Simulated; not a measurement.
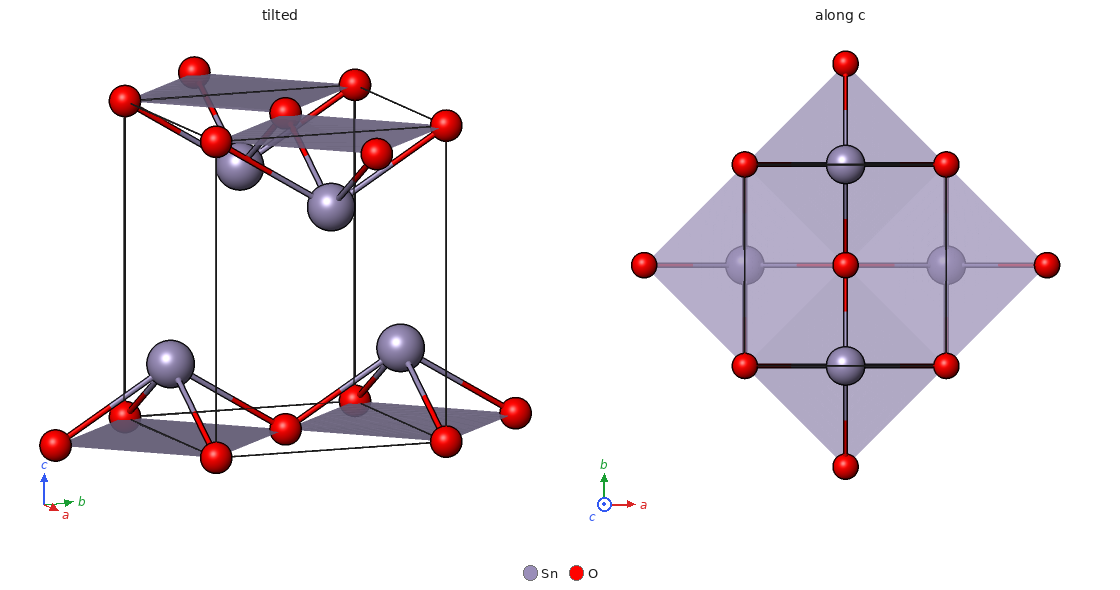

The figure gives a polyhedral picture of the atoms, viewed slightly off an axis and along the c axis. The box is the conventional unit cell; atoms on or close to its faces, edges and corners are drawn wherever they repeat. A few atoms beyond the faces are included.

SnO, space group P4/nmm (No. 129), a = 3.81 Å, b = 3.81 Å, c = 4.94 Å, α = 90.00°, β = 90.00°, γ = 90.00°.

Electronic-structure method: DFT r2SCAN, scalar-relativistic, plane waves, PAW. Parameters: plane waves up to 500 eV, k-points about 0.17 Å⁻¹ apart, Gaussian smearing of 0.02 eV, no spin polarisation.

### Metal or not?

A semiconductor at this level, with a gap of 0.37 eV on the k-mesh (the true edges may lie between mesh points, so the gap can be somewhat smaller).

Provenance: a structure listed in the Materials Project. Cell shown after relaxation with DFT r2SCAN, scalar-relativistic, plane waves, PAW.

A run of the r2SCAN cell relaxation behind this (8 atoms in its input) took 1.9 min on 2 threads of Arm Neoverse V1, with a peak memory of 1 GiB. The host was shared, so the time is rough. The program was a development build.
